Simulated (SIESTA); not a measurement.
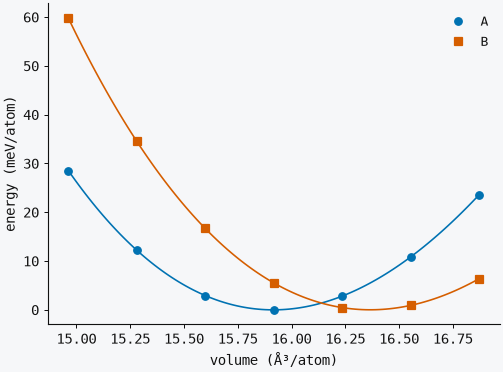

The figure compares two calculations of the energy against volume, each curve from its own zero. The first is for SiO₂, space group R32 (No. 155).

The cell holds 9 atoms.

Calculation (SIESTA 5.4.2): DFT in numerical atomic orbitals with pseudopotentials, no spin polarisation; energies at scaled volumes of the given cell, shape and fractions fixed, counted from the fit's minimum, third-order Birch-Murnaghan fit. Level: LDA.

- k mesh: 4×4×4
- occupations: Fermi–Dirac
- smearing width: 0.05 eV
- potentials: PseudoDojo 0.4 standard, converted to PSML, two zetas on semicore shells
- program settings: basis DZP, mesh cutoff 800 Ry

In the second, the level changes from LDA to PBEsol.

> Which of A and B is the second calculation, and what did the change do?

B. The equilibrium volume rises from 15.91 to 16.37 Å³/atom (+2.9 %) and the bulk modulus falls from 145 to 137 GPa (−5.5 %).

For both, limits of the calculation: mulliken charges of long orbitals; the atomic fractions, and in a volume scan the shape, are frozen while scaling, which makes layered, chain and framework solids too stiff.

V0 and the bulk modulus come from third-order Birch–Murnaghan fits.

Wall time of the runs with 9 atoms in the input: PBEsol single point (7 runs), 80 to 89 s each; LDA single point (7 runs), 81 to 91 s each; PBEsol equation of state, 9.8 min; LDA equation of state, 10 min. They ran on one thread of Arm Neoverse V1 or Arm Neoverse V2. Each time covers all that its run computed. The hosts were shared with other jobs.
